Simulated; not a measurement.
System: Rh.

Input file:

```
crystal:
  lattice:
    - [0.0, 1.9149654115, 1.9149654115]
    - [1.9149654115, 0.0, 1.9149654115]
    - [1.9149654115, 1.9149654115, 0.0]
  atoms:
    - { symbol: Rh, position: [0.0, 0.0, 0.0] }
basis:
  ecutwfc: 420
kpoints:
  mp_grid: { grid: [30, 30, 30] }
hamiltonian:
  xc: pbe
scf:
  occupations: { method: gaussian, width: 0.15 }
output:
  forces: true
  stress: true
  eigenvalues: true
  write_density: true
  write_potential: true
  elf: true
  volumetric_format: npy
```

Run with:

```sh
dft run input.yaml --threads 1 --pin off --max-ram 2560MiB --backend cpu --events-out ev --progress --plain --runs-dir out
```

Below, planes, directions and counts refer to the conventional cell (a = 3.83 Å, b = 3.83 Å, c = 3.83 Å, α = 90.00°, β = 90.00°, γ = 90.00°).

Space group Fm-3m; computed without spin polarisation.

Computed with an electronic-structure code, DFT PBE, scalar-relativistic, plane waves, PAW.

### What will maps of the valence pseudo-density and electron localisation function show?

Rh–Rh (2.71 Å): the density is about 0.35 e/Å³ at the midpoint; the ELF is about 0.25 at the midpoint (no shared electron pair shows on this line).

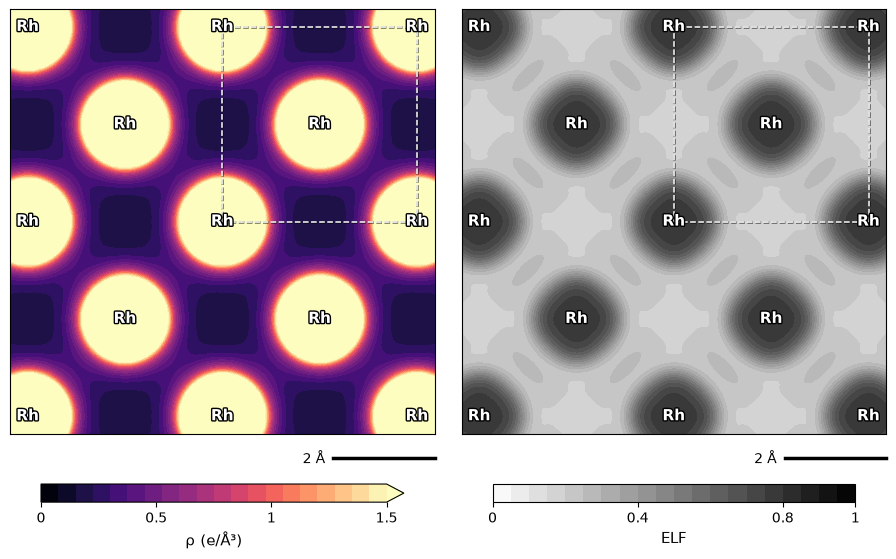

Computed valence pseudo-density and electron localisation function on the (010) plane of the conventional cell, in this order. 

The density is the valence pseudo-density of a PAW calculation; it isn't the true density close to the nuclei.

The PBE single point behind this took 10 s of wall time on one thread of Arm Neoverse V1, with a peak memory of 0.4 GiB. The host was shared, so the time is rough. The program was a development build.
